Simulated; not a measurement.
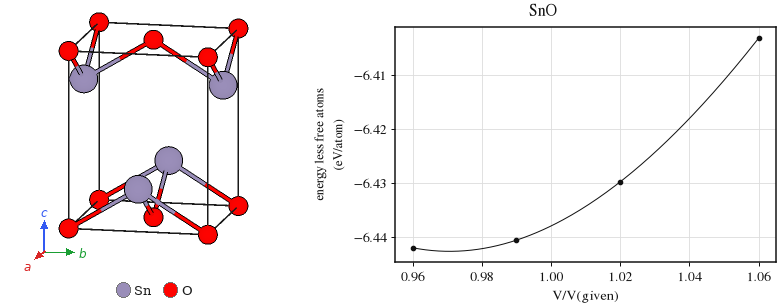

The figure shows the energy less free atoms against V/V(given) for SnO, space group P4/nmm (No. 129). The conventional cell is drawn beside the plot.

Structure:
```
CELL_PARAMETERS angstrom
3.80200 0.00000 0.00000
0.00000 3.80200 0.00000
0.00000 0.00000 4.83600
ATOMIC_POSITIONS crystal
Sn 0.00000 0.50000 0.23850
Sn 0.50000 0.00000 0.76150
O 0.00000 0.00000 0.00000
O 0.50000 0.50000 0.00000
```

Computed with an electronic-structure code: periodic Kohn-Sham DFT of a crystal at fixed atoms, scaled to the stated factor times the given cell; pressure positive in compression, energy less spherical unpolarised free atoms. Level: LDA.

method all-electron LAPW; relativity scalar; k mesh 6×6×5; occupations Fermi–Dirac; smearing width 0.02 eV; basis error target 0.5 (meV/atom); nucleus Gaussian.

V(given) is 17.48 Å³/atom.

From this curve and the settings, what does the calculation give for the pressure at the same points?

The pressure falls from 1.152 GPa at V/V(given) 0.96 to −7.516 GPa at 1.06, and changes sign near 0.97.

```json
{"V/V(given)": "0.96", "pressure (GPa)": "1.152"}
{"V/V(given)": "0.99", "pressure (GPa)": "-1.919"}
{"V/V(given)": "1.02", "pressure (GPa)": "-4.579"}
{"V/V(given)": "1.06", "pressure (GPa)": "-7.516"}
```

Limits of the calculation: small gap, it may come from the mesh; the atomic fractions, and in a volume scan the shape, are frozen while scaling, which makes layered, chain and framework solids too stiff.

Timing: 4 timed runs behind this (inputs of 4 atoms) took 50 to 51 s of wall time each, on one thread of Arm Neoverse V2. Launch command: `dft run input.yaml --threads 1 --pin off --max-ram 4096MiB --backend cpu --events-out ev --progress --plain --runs-dir out`. The hosts were shared, so the times are rough. The program was a development build.
